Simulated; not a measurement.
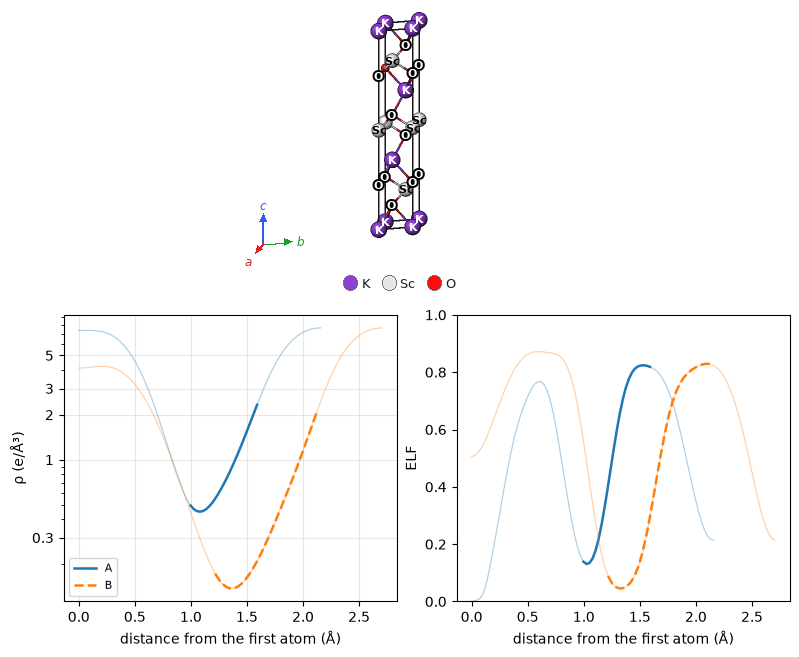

KScO₂. Valence charge density (pseudo) and electron localisation function along straight lines between neighbouring atoms. Thin, pale parts lie inside the atomic spheres. The structure is drawn too.

Space group R-3m; a cell that goes back to a database of computed crystals (as listed there, or changed since), not necessarily the ambient phase.

These are results of DFT PBE, scalar-relativistic, plane waves, PAW, not measurements.

The density is the valence pseudo-density of a PAW calculation; it isn't the true density close to the nuclei.

Question: Which curve belongs to which contact (K–O and Sc–O)? The first atom named is at distance zero.

Answer: Curve A: Sc–O (2.16 Å): the density is about 0.45 e/Å³ at the midpoint; the ELF peaks at about 0.80 in the valence shell of O, 0.6 Å from its nucleus, and is about 0.15 at the midpoint: no localised pair shows between them. Curve B: K–O (2.70 Å): ρ at the midpoint is about 0.14 e/Å³; the ELF is about 0.05 at the midpoint: an ionic contact with no shared pair.

Cost: the PBE relaxation behind this (4 atoms in its input) took 12 s of wall time on one thread of Arm Neoverse V1. The command was `dft run input.yaml --threads 1 --pin off --max-ram 2560MiB --backend cpu --events-out ev --progress --plain --runs-dir out`. The host was shared, and the program was a development build.
